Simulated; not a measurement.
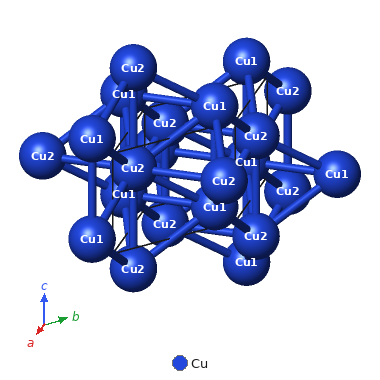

The system is Cu (Cmcm, No. 63; 2 atoms in the cell); the picture shows the reference structure. The energy is mapped over volume and the cell's shape. Coordinates scanned: (1) volume per atom; (2) stretch along a over the lengths across it, relative to the relaxed cell. Nothing is relaxed (fractional coordinates fixed). The grid has 5 × 5 points. Points are written as (first, second). All energies are given in meV/atom relative to the lowest grid point. Theory: DFT PBEsol, scalar-relativistic, plane waves, PAW. Settings: cutoff 520 eV, k-mesh 22×22×20 in the order of the run's cell vectors, gaussian smearing 0.15 eV, no spin polarisation.

Its coordinates:

```xyz
2
Lattice="1.2147 -3.9595 0.0000 1.2147 3.9595 0.0000 0.0000 0.0000 2.4676" Properties=species:S:1:pos:R:3 pbc="T T T"
Cu    1.2147    2.8995    0.6169
Cu    1.2147   -2.8995    1.8507
```

Range: volume per atom from 10.44 to 13.29 Å³; stretch along a over the lengths across it, relative to the relaxed cell from 0.923 to 1.083.

### What landscape does the calculation give?

The lowest grid point is at (11.87 Å³, 1.000). It is the only kind of minimum in the scanned range. The highest grid point, (10.44 Å³, 1.083), lies 170 meV/atom above the lowest. Round the minimum the two coordinates are weakly coupled (coupling −0.05 in units of the two stiffnesses).

```csv
"second ↓, first →",10.44,11.16,11.87,12.58,13.29
1.083,170,74,39,48,87
1.041,124,37,10,25,69
1.000,105,23,0,18,65
0.961,117,34,11,29,75
0.923,163,75,46,60,103
```

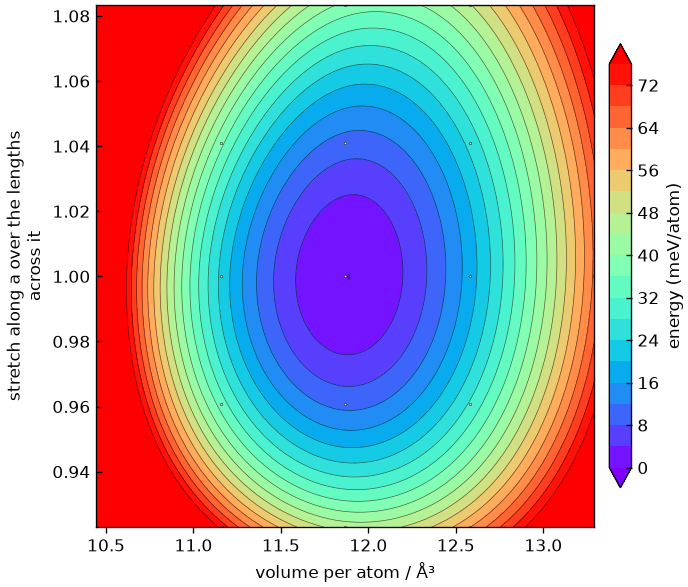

In the figure: filled contours, dots at the grid points, one colour for all values above the top of the scale. Between grid points the surface is interpolated.

The whole map (25 points run) took 24 min on 2 threads of Arm Neoverse N1 (shared host).

PAW datasets: the set soft_1.
